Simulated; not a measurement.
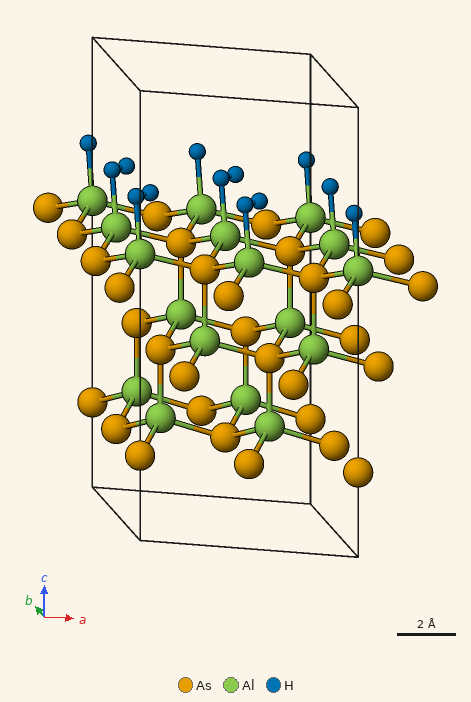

The input geometry (ball-and-stick view of the 2 × 2 repeat of the cell, with the vacuum cut short, seen slightly off an axis; bonded neighbours outside the cell are drawn too). An atom can appear more than once, as a periodic image.

# Geometry relaxation, with input and output: Al3As3H2 (part 1 of 2)

System: Al3As3H2 (slab, 8 atoms in the cell).
Method: DFT PBEsol, scalar-relativistic, plane waves, PAW, no spin polarisation.

The structure derives from an entry of the Crystallography Open Database. The input holds or restrains some coordinates. It belongs to a series of runs on one base structure; here: H2 put at a bridge As-As site.

**Input file**
```yaml
crystal:
  lattice:
    - [4.0125456551, 0.0, 0.0]
    - [-2.0062728276, 3.4749664712, 0.0]
    - [0.0, 0.0, 26.3715170685]
  atoms:
    - { symbol: As, position: [0.0, 0.0, 0.3223174449] }
    - { symbol: Al, position: [0.3333333333, 0.6666666667, 0.3533758573] }
    - { symbol: As, position: [0.3333333333, 0.6666666667, 0.4465510944] }
    - { symbol: Al, position: [0.6666666667, 0.3333333333, 0.4744244176] }
    - { symbol: As, position: [0.6666666667, 0.3333333333, 0.5721729255] }
    - { symbol: Al, position: [0.0, 0.0, 0.5976709973] }
    - { symbol: H, position: [0.1666666667, 0.3333333333, 0.6712352142] }
    - { symbol: H, position: [-0.0080561939, 0.1362417997, 0.6712352142] }
basis:
  ecutwfc: 420
kpoints:
  mp_grid: { grid: [9, 9, 1] }
hamiltonian:
  xc: pbesol
scf:
  occupations: { method: gaussian, width: 0.05 }
output:
  forces: true
  eigenvalues: true
  write_density: true
  write_potential: true
  elf: true
  volumetric_format: npy
relax:
  adjacent_minimum: "off"
  f_tol: 0.03
  max_steps: 70
  constraints: [{ sites: [0, 1, 2] }]
efield:
  axis: 3
  dipole_correction: true
  ramp_width: 0.04
```

Machine: 4 threads of Intel Xeon @ 2.50GHz (Skylake/Cascade Lake), 32 GiB of memory available, shared host.

Launch command:
```bash
dft run input.yaml --threads 4 --pin off --max-ram 10240MiB --backend cpu --events-out ev --progress --plain --runs-dir out
```

**The program's output**
```
Engine: dft, x86_64-unknown-linux-gnu
Pseudopotentials: kind: paw
Pseudopotential: As, paw, valence charge 15, recommended cutoff 420 eV (normal), As.paw
Pseudopotential: Al, paw, valence charge 3, recommended cutoff 420 eV (normal), Al.paw
Pseudopotential: H, paw, valence charge 1, recommended cutoff 420 eV (normal), H.paw
Functional definition: PBEsol
  exchange = pbesol_x
  correlation = pbesol_c
Crystal: 8 atoms, lattice volume = 367.710 Å³
Basis set: ecut = 420 eV, 7265 PW (Γ), exchange–correlation on 54×54×360 points (8 copies of the dense FFT grid, shifted against one another)
Bands: 36, of which v1, the nominal top of the filled ones, is band 28 counted from 1 (27 counted from 0)
Symmetry: 1 space group operations
Space group: P1 (ITA 1), of the structure as read, at distance tolerance 7.2e-5 Å
k-points: 41 of 81 (time reversal used)
Non-local potential: As, projectors of the file, l = 0: 2, l = 1: 2, l = 2: 3, l = 3: 1
Non-local potential: Al, projectors of the file, l = 0: 2, l = 1: 2, l = 2: 1
Non-local potential: H, projectors of the file, l = 0: 2, l = 1: 1
PAW form: soft (Blöchl's): semilocal exchange-correlation on the pseudo side does not see the compensation charge
PAW frozen core: As, regenerated for the run's functional, and the local potential with it (the file was generated under x = pbe(κ = 0.804, μ = 0.2195149727645171), c = pbe(β = 0.06672455060314922))
PAW frozen core: Al, regenerated for the run's functional, and the local potential with it (the file was generated under x = pbe(κ = 0.804, μ = 0.2195149727645171), c = pbe(β = 0.06672455060314922))
PAW one-centre angular grid: As, 590 points (default); XC on 64 Gauss nodes
PAW one-centre angular grid: Al, 110 points (default); XC on 64 Gauss nodes
PAW one-centre angular grid: H, 110 points (default); XC on 64 Gauss nodes
Initial density: superposition of atomic densities (neutral atoms: chi_scale 0, normalization atom), corrected by the library's trained network
Initial wavefunctions: pseudopotential atomic-orbital guess
Functional: x = pbesol(κ = 0.804, μ = 0.12345679012345678), c = pbesol(β = 0.046)
SCF iter   1: F=—  HF=-16044.111432 eV  |F-HF|=—  |Δ(HF+E_count)|=         —  Δρ=5.78e-3  dr2=3.43e0  ethr=1.77e-3  p=0.200 e·Å  D=9.86e-2 V/Å  ΔV_dip=-2.60 eV  dr2_dipole=1.90e0  V_vac-E_F(+/−)=3.31/5.90 eV  ⟨swp⟩=8.0  Hψ=7121  notcnv=0  defer=5
efield: sawtooth ramp at fractional position 0.9768 (placed from the atoms, in the widest stretch of the axis that holds none; the zero of the levels goes with the place), width 0.0400; the density the first Hamiltonian is built on has a dipole p = 0.200 e·Å; the dipole correction subtracts the counter field D = 9.86e-2 V/Å, which shifts the + side's vacuum level by -2.60 eV against the − side's; the planar-averaged density in the ramp window peaks in size at 1.1e-5 e/Å³
preconditioner: auto → LDOS  [insulator: Δε(μ)=0.120 eV  Ē_g=8.314 eV  σ=0.050 eV  W_gap=0.58  n_scr=58 (ndim 8)  ℏωp=9.9 eV  f_vac=0.552  D(μ)=1.74/eV (n_scr^D=6)  ε∞_Penn≈2.4  β→1.0]
SCF iter   2: F=—  HF=-16044.078181 eV  |F-HF|=—  |Δ(HF+E_count)|=   3.33e-2  Δρ=8.92e-3  dr2=5.72e0  ethr=1.77e-3  p=0.314 e·Å  D=1.55e-1 V/Å  ΔV_dip=-4.08 eV  dr2_dipole=2.96e0  V_vac-E_F(+/−)=2.37/6.45 eV  ⟨swp⟩=2.6  Hψ=2186  notcnv=0  defer=123
SCF iter   3: F=—  HF=-16043.953533 eV  |F-HF|=—  |Δ(HF+E_count)|=   1.25e-1  Δρ=1.43e-3  dr2=3.26e-2  ethr=1.77e-3  p=0.278 e·Å  D=1.37e-1 V/Å  ΔV_dip=-3.60 eV  dr2_dipole=3.82e-3  V_vac-E_F(+/−)=2.61/6.21 eV  ⟨swp⟩=1.6  Hψ=1744  notcnv=0  defer=111
SCF iter   4: F=—  HF=-16043.951856 eV  |F-HF|=—  |Δ(HF+E_count)|=   1.68e-3  Δρ=9.62e-4  dr2=4.67e-2  ethr=5.82e-5  p=0.288 e·Å  D=1.42e-1 V/Å  ΔV_dip=-3.73 eV  dr2_dipole=2.33e-2  V_vac-E_F(+/−)=2.46/6.20 eV  ⟨swp⟩=2.1  Hψ=1928  notcnv=0  defer=110
SCF iter   5: F=—  HF=-16043.950740 eV  |F-HF|=—  |Δ(HF+E_count)|=   1.12e-3  Δρ=5.32e-4  dr2=1.65e-2  ethr=5.82e-5  p=0.287 e·Å  D=1.41e-1 V/Å  ΔV_dip=-3.72 eV  dr2_dipole=8.26e-3  V_vac-E_F(+/−)=2.44/6.16 eV  ⟨swp⟩=1.4  Hψ=1401  notcnv=0  defer=110
SCF iter   6: F=—  HF=-16043.950283 eV  |F-HF|=—  |Δ(HF+E_count)|=   4.57e-4  Δρ=1.82e-4  dr2=1.41e-3  ethr=2.94e-5  p=0.285 e·Å  D=1.40e-1 V/Å  ΔV_dip=-3.70 eV  dr2_dipole=7.36e-4  V_vac-E_F(+/−)=2.43/6.13 eV  ⟨swp⟩=1.2  Hψ=1465  notcnv=0  defer=110
SCF iter   7: F=-16043.950232 eV  HF=-16043.950254 eV  |F-HF|=2.21e-5  |Δ(HF+E_count)|=   2.95e-5  Δρ=3.73e-5  dr2=2.10e-5  ethr=4.02e-8  p=0.285 e·Å  D=1.40e-1 V/Å  ΔV_dip=-3.69 eV  dr2_dipole=7.82e-6  V_vac-E_F(+/−)=2.43/6.12 eV  ⟨swp⟩=23.7  Hψ=15896  notcnv=0
SCF 1 converged in 7 iterations: F = -16043.950232 eV  dr2 = 2.10e-5
  Residual-converged pass: ⟨swp⟩=1.1  Hψ=1648  notcnv=0  max |occ|·‖R‖ = 7.0e-9 eV (tolerance 1.0e-8 eV)  dr2=2.10e-5  dr2_onsite=1.32e-6  max |Δocc| = 2.0e-10
  greatest PAW one-centre occupation: 0.999 electrons in one spin orbital (limit 2), on the As atom at site 0 (counted from 0), in its partial waves of l = 2
relax step   1: F+E_penalty+E_count = -16043.95023170 eV  Δ(F+E_penalty+E_count) = +0.000e0 eV  max|allowed force component| = 1.357e0 eV/Å  Δτ_max = 0.0000 Å  (7 SCF iters, dr2 threshold 2.25e-5 eV, accepted)
Initial density: handed on by an earlier stage of this run
Initial wavefunctions: those handed on with the density
iter 1 solved again at ethr=2.22e-3 eV; its pass at ethr=3.10e-3 eV (dr2=1.24e0 eV) is discarded
SCF iter   1: F=—  HF=-16044.134402 eV  |F-HF|=—  |Δ(HF+E_count)|=         —  Δρ=9.51e-3  dr2=1.27e0  ethr=2.22e-3  p=0.285 e·Å  D=1.40e-1 V/Å  ΔV_dip=-3.69 eV  dr2_dipole=6.64e-1  V_vac-E_F(+/−)=2.45/6.15 eV  ⟨swp⟩=1.0  Hψ=5774  notcnv=0  defer=31
efield: sawtooth ramp at fractional position 0.9768 (handed on by an earlier solve), width 0.0400; the density the first Hamiltonian is built on has a dipole p = 0.285 e·Å; the dipole correction subtracts the counter field D = 1.40e-1 V/Å, which shifts the + side's vacuum level by -3.69 eV against the − side's; the planar-averaged density in the ramp window peaks in size at 1.0e-6 e/Å³
preconditioner: auto → LDOS  [metal: Δε(μ)=0.010 eV  Ē_g=8.140 eV  σ=0.050 eV  W_gap=0.11  n_scr=58 (ndim 8)  ℏωp=9.9 eV  f_vac=0.549  D(μ)=4.94/eV (n_scr^D=12)  β→1.0]
SCF iter   2: F=—  HF=-16044.069167 eV  |F-HF|=—  |Δ(HF+E_count)|=   6.52e-2  Δρ=1.44e-3  dr2=3.23e-2  ethr=2.22e-3  p=0.256 e·Å  D=1.26e-1 V/Å  ΔV_dip=-3.32 eV  dr2_dipole=7.30e-3  V_vac-E_F(+/−)=2.78/6.10 eV  ⟨swp⟩=2.0  Hψ=1995  notcnv=0  defer=31
SCF iter   3: F=—  HF=-16044.070349 eV  |F-HF|=—  |Δ(HF+E_count)|=   1.18e-3  Δρ=4.63e-4  dr2=3.11e-3  ethr=5.77e-5  p=0.251 e·Å  D=1.23e-1 V/Å  ΔV_dip=-3.25 eV  dr2_dipole=6.78e-4  V_vac-E_F(+/−)=2.84/6.09 eV  ⟨swp⟩=2.1  Hψ=2233  notcnv=0  defer=115
SCF iter   4: F=—  HF=-16044.070124 eV  |F-HF|=—  |Δ(HF+E_count)|=   2.25e-4  Δρ=1.90e-4  dr2=5.40e-4  ethr=5.56e-6  p=0.250 e·Å  D=1.23e-1 V/Å  ΔV_dip=-3.24 eV  dr2_dipole=1.68e-6  V_vac-E_F(+/−)=2.85/6.10 eV  ⟨swp⟩=2.0  Hψ=2133  notcnv=0  defer=114
SCF iter   5: F=-16044.069997 eV  HF=-16044.070047 eV  |F-HF|=5.06e-5  |Δ(HF+E_count)|=   7.70e-5  Δρ=6.31e-5  dr2=6.21e-5  ethr=1.79e-7  p=0.249 e·Å  D=1.23e-1 V/Å  ΔV_dip=-3.23 eV  dr2_dipole=6.17e-6  V_vac-E_F(+/−)=2.86/6.09 eV  ⟨swp⟩=19.9  Hψ=14649  notcnv=0
SCF 2 converged in 5 iterations: F = -16044.069997 eV  dr2 = 6.21e-5
  Residual-converged pass: ⟨swp⟩=1.0  Hψ=1640  notcnv=0  max |occ|·‖R‖ = 7.1e-9 eV (tolerance 1.0e-8 eV)  dr2=6.21e-5  dr2_onsite=1.49e-6  max |Δocc| = 5.4e-11
relax step   2: F+E_penalty+E_count = -16044.06999654 eV  Δ(F+E_penalty+E_count) = -1.198e-1 eV  max|allowed force component| = 1.530e-1 eV/Å  Δτ_max = 0.1913 Å  (5 SCF iters, dr2 threshold 1.00e-4 eV, accepted)
[... from here on the SCF iterations and repeated set-up lines of each step are left out, up to the last step ...]
SCF 3 converged in 7 iterations: F = -16044.114522 eV  dr2 = 3.19e-7
relax step   3: F+E_penalty+E_count = -16044.11452208 eV  Δ(F+E_penalty+E_count) = -4.453e-2 eV  max|allowed force component| = 5.300e-1 eV/Å  Δτ_max = 0.1928 Å  (7 SCF iters, dr2 threshold 1.46e-6 eV, accepted)
SCF 4 converged in 6 iterations: F = -16044.136575 eV  dr2 = 2.06e-6
relax step   4: F+E_penalty+E_count = -16044.13657477 eV  Δ(F+E_penalty+E_count) = -2.205e-2 eV  max|allowed force component| = 3.772e-1 eV/Å  Δτ_max = 0.2000 Å  (6 SCF iters, dr2 threshold 1.76e-5 eV, accepted)
SCF 5 converged in 5 iterations: F = -16044.155339 eV  dr2 = 6.54e-6
relax step   5: F+E_penalty+E_count = -16044.15533869 eV  Δ(F+E_penalty+E_count) = -1.876e-2 eV  max|allowed force component| = 1.655e-1 eV/Å  Δτ_max = 0.1934 Å  (5 SCF iters, dr2 threshold 7.21e-5 eV, accepted)
SCF 6 converged in 6 iterations: F = -16044.164311 eV  dr2 = 3.22e-6
relax step   6: F+E_penalty+E_count = -16044.16431142 eV  Δ(F+E_penalty+E_count) = -8.973e-3 eV  max|allowed force component| = 8.226e-2 eV/Å  Δτ_max = 0.1947 Å  (6 SCF iters, dr2 threshold 5.27e-6 eV, accepted)
SCF 7 converged in 7 iterations: F = -16044.168931 eV  dr2 = 1.29e-7
relax step   7: F+E_penalty+E_count = -16044.16893055 eV  Δ(F+E_penalty+E_count) = -4.619e-3 eV  max|allowed force component| = 9.314e-2 eV/Å  Δτ_max = 0.1952 Å  (7 SCF iters, dr2 threshold 1.30e-6 eV, accepted)
SCF 8 converged in 6 iterations: F = -16044.170193 eV  dr2 = 6.06e-8
relax step   8: F+E_penalty+E_count = -16044.17019307 eV  Δ(F+E_penalty+E_count) = -1.263e-3 eV  max|allowed force component| = 5.708e-2 eV/Å  Δτ_max = 0.1048 Å  (6 SCF iters, dr2 threshold 2.14e-6 eV, accepted)
SCF 9 converged in 5 iterations: F = -16044.170608 eV  dr2 = 2.29e-7
relax step   9: F+E_penalty+E_count = -16044.17060800 eV  Δ(F+E_penalty+E_count) = -4.149e-4 eV  max|allowed force component| = 1.547e-2 eV/Å  Δτ_max = 0.0498 Å  (5 SCF iters, dr2 threshold 1.22e-6 eV, accepted)
SCF 10 converged in 3 iterations: F = -16044.170608 eV  dr2 = 1.49e-8
relax step  10: F+E_penalty+E_count = -16044.17060808 eV  Δ(F+E_penalty+E_count) = -8.037e-8 eV  max|allowed force component| = 1.538e-2 eV/Å  Δτ_max = 0.0000 Å  (3 SCF iters, accepted)
SCF 11 converged in 7 iterations: F = -16044.170717 eV  dr2 = 8.54e-8
relax step  11: F+E_penalty+E_count = -16044.17071662 eV  Δ(F+E_penalty+E_count) = -1.085e-4 eV  max|allowed force component| = 2.561e-1 eV/Å  Δτ_max = 0.1709 Å  (7 SCF iters, accepted)
SCF 12 converged in 4 iterations: F = -16044.172592 eV  dr2 = 2.38e-6
relax step  12: F+E_penalty+E_count = -16044.17259190 eV  Δ(F+E_penalty+E_count) = -1.875e-3 eV  max|allowed force component| = 7.680e-2 eV/Å  Δτ_max = 0.0550 Å  (4 SCF iters, dr2 threshold 6.48e-5 eV, accepted)
SCF 13 converged in 6 iterations: F = -16044.173500 eV  dr2 = 7.32e-8
relax step  13: F+E_penalty+E_count = -16044.17349967 eV  Δ(F+E_penalty+E_count) = -9.078e-4 eV  max|allowed force component| = 5.966e-2 eV/Å  Δτ_max = 0.1088 Å  (6 SCF iters, accepted)
SCF 14 converged in 6 iterations: F = -16044.173760 eV  dr2 = 3.49e-8
relax step  14: F+E_penalty+E_count = -16044.17376006 eV  Δ(F+E_penalty+E_count) = -2.604e-4 eV  max|allowed force component| = 4.719e-2 eV/Å  Δτ_max = 0.0652 Å  (6 SCF iters, accepted)
SCF 15 converged in 4 iterations: F = -16044.173839 eV  dr2 = 4.63e-8
relax step  15: F+E_penalty+E_count = -16044.17383872 eV  Δ(F+E_penalty+E_count) = -7.866e-5 eV  max|allowed force component| = 7.309e-3 eV/Å  Δτ_max = 0.0080 Å  (4 SCF iters, dr2 threshold 1.34e-6 eV, accepted)
iter 1 solved again at ethr=7.22e-11 eV; its pass at ethr=3.10e-3 eV (dr2=4.04e-8 eV) is discarded
SCF iter   1: F=—  HF=-16044.173801 eV  |F-HF|=—  |Δ(HF+E_count)|=         —  Δρ=3.16e-6  dr2=4.09e-8  ethr=7.22e-11  p=0.183 e·Å  D=9.01e-2 V/Å  ΔV_dip=-2.38 eV  dr2_dipole=1.63e-11  V_vac-E_F(+/−)=3.65/6.03 eV  ⟨swp⟩=1.6  Hψ=3966  notcnv=0
efield: sawtooth ramp at fractional position 0.9768 (handed on by an earlier solve), width 0.0400; the density the first Hamiltonian is built on has a dipole p = 0.183 e·Å; the dipole correction subtracts the counter field D = 9.01e-2 V/Å, which shifts the + side's vacuum level by -2.38 eV against the − side's; the planar-averaged density in the ramp window peaks in size at 8.9e-7 e/Å³
preconditioner: auto → LDOS  [insulator: Δε(μ)=0.049 eV  Ē_g=8.252 eV  σ=0.050 eV  W_gap=0.51  n_scr=58 (ndim 8)  ℏωp=9.9 eV  f_vac=0.547  D(μ)=4.25/eV (n_scr^D=12)  ε∞_Penn≈2.4  β→1.0]
SCF iter   2: F=-16044.173839 eV  HF=-16044.173839 eV  |F-HF|=5.11e-8  |Δ(HF+E_count)|=   3.78e-5  Δρ=2.35e-6  dr2=6.04e-8  ethr=7.22e-11  p=0.183 e·Å  D=9.01e-2 V/Å  ΔV_dip=-2.38 eV  dr2_dipole=1.41e-8  V_vac-E_F(+/−)=3.65/6.03 eV  ⟨swp⟩=11.8  Hψ=10339  notcnv=0
SCF 16 converged in 2 iterations: F = -16044.173839 eV  dr2 = 6.04e-8
relax step  16: F+E_penalty+E_count = -16044.17383869 eV  Δ(F+E_penalty+E_count) = +3.585e-8 eV  max|allowed force component| = 7.298e-3 eV/Å  Δτ_max = 0.0000 Å  (2 SCF iters, accepted)
```

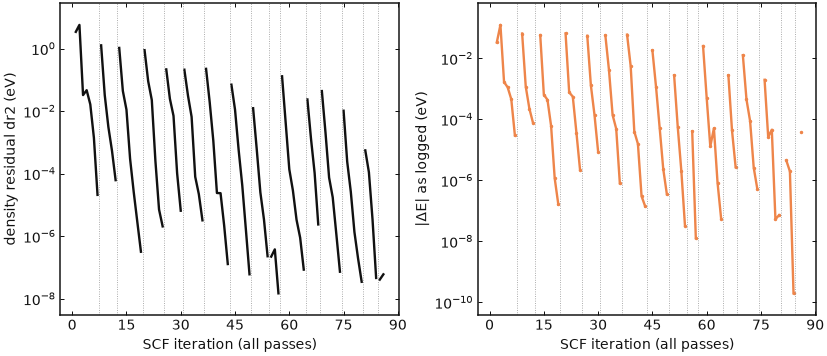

Convergence of the self-consistent field: density residual dr2 and size of the energy change against the SCF iteration. The dotted lines part the SCF passes of the relaxation: geometry steps, rejected trials and re-solves on a re-selected basis. The 16 passes take 2 to 7 iterations each, 86 in all.

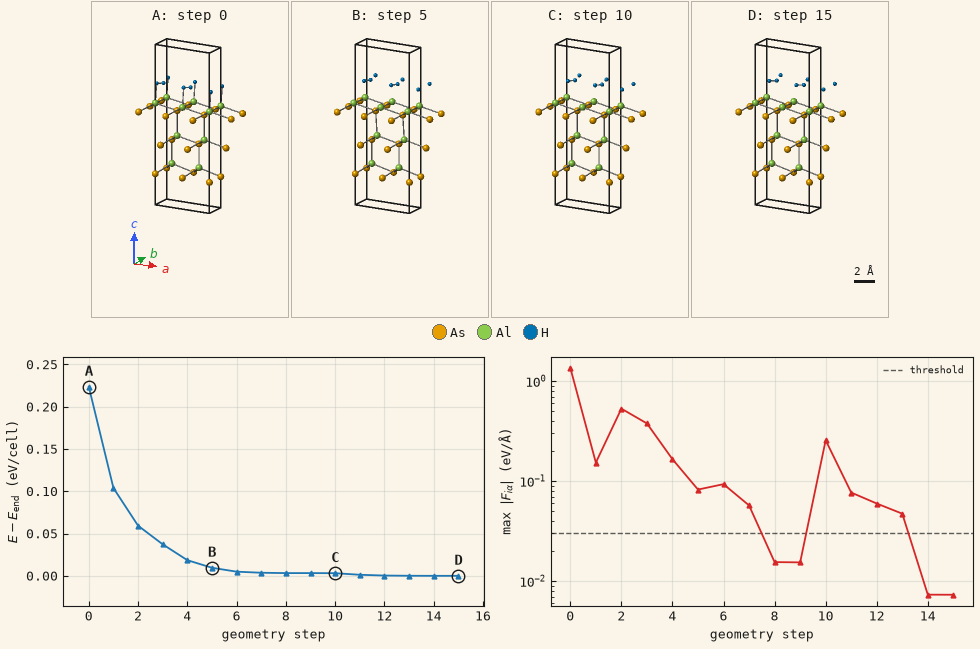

Frames of the restrained relaxation (ball-and-stick view of the 2 × 1 repeat of the cell, with the vacuum cut short, with bonded neighbours outside it, seen slightly off an axis) above the curves, on which the letters mark them (the first geometry is step 0 here and step 1 in the log).

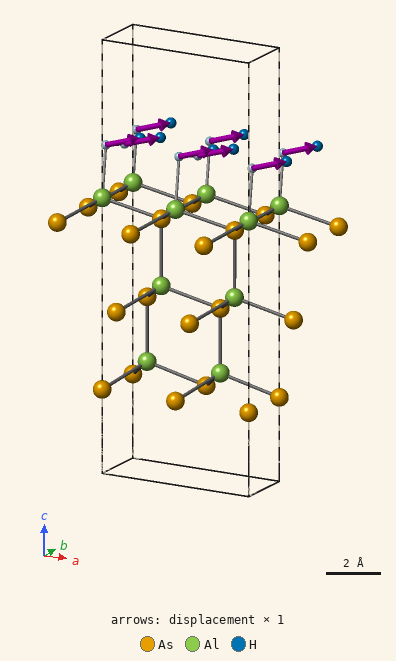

Start (faint) and end (solid) with the displacements as pink arrows, at true length (ball-and-stick view of the 2 × 1 repeat of the cell, with the vacuum cut short, with bonded neighbours outside it, seen slightly off an axis). The largest move is that of H7, 1.42 Å. Largest moves by element: H 1.42 Å, Al 0.03 Å, As 0.02 Å. The lattice vectors keep their values. Among the contacts that change: Al6–H8 2.020 → 2.747 Å, Al4–As5 2.578 → 2.547 Å, H7–H8 0.750 → 0.778 Å, As3–Al4 2.430 → 2.439 Å. Over 15 geometry steps the energy falls by 0.224 eV per cell of the calculation. The largest force component left free by the constraints goes from 1.4 to 0.0073 eV/Å. (Atoms are counted from 1 in the order of the input.)

```
WARN: The output density's exchange-correlation potential varies sharply where the density is thin. Do not read a vacuum level from v_tot or v_xc, or from such a field of the output density. On a cell that repeats whose density bears no net charge and no dipole along the vacuum's axis use v_es (v_loc + v_h of the components); under efield.dipole_correction with no amplitude use v_es + v_field, which holds any external_charges[].barrier, or the levels of the report's work_function block, which leave it out; under a non-zero efield.amplitude the vacuum is tilted and has no level; on a cell that repeats and bears such a dipole with no correction it is tilted too, and efield.dipole_correction with no amplitude gives each side of its ramp a level where efield: is served; in a cell that repeats whose density bears a net charge (total_charge, or a fill off its count) it is curved and has none; of a slab under crystal.periodic whose density bears no net charge use v_es, which has a level on each side, short of where the two are joined; of another it falls or rises all the way out and has none; of a slab beside external_charges read slab_vacuum_level instead, which it has where they leave it neutral. The grid or the basis barely resolves most such structure, and the values can differ between equally converged runs; as a rule a tighter scf.convergence.dr2_threshold does not remove it. Where the density itself ripples (under the LDA too) a higher basis.ecutwfc lessens it. The files hold the spikes' plane waves up to the density's cutoff. Files: v_tot_of_output_density and the like, and their columns of v_z.tsv (output.write_potential); v_xc_of_output_density and the like, and their columns of v_comp_z.tsv (output.write_potential_components). Measured: with its Gaussian average of σ = 0.25 Å subtracted twice, the exchange-correlation potential is over 0.1 eV at 98 of the grid points where the equally averaged density (valence and model cores) is under 1e-3 e/Å³, and 0.274 eV at the most among them, at an averaged density of 7.7e-4 e/Å³. The input density's (outcome.potential() and, of a run that writes arrays, v_tot and v_xc) is over 0.1 eV, so measured, at 116 points of its own thin density, 0.272 eV at the most. See output.write_potential in the manual, Limitations
SCF converged after 2 iterations
Free energy (F): -16044.173839 eV
Harris-Foulkes:  -16044.173839 eV  (|F-HF|=5.11e-8)
Internal energy: -16044.168520 eV  (E = F + TS)
E sigma→0 (E₀):  -16044.171179 eV
Entropy (-TS):   -0.005319 eV (-0.665 meV/atom)
Fermi energy:    -0.364381 eV
Dipole field:    D = 0.090254 V/Å  (p = 0.183405 e·Å, saw-weighted, corrected)
Work function:   Φ+ = 3.6533 eV   Φ− = 6.0335 eV
Levels:          The Fermi level and band energies are counted from a zero that moves with the ramp; work functions are not
```

The PBEsol relaxation behind this (8 atoms in its input) needed 3.2 min (wall time) on 4 threads of Intel Xeon Platinum 8259CL (Skylake/Cascade Lake). The machine was shared with other jobs. The program was a development build.
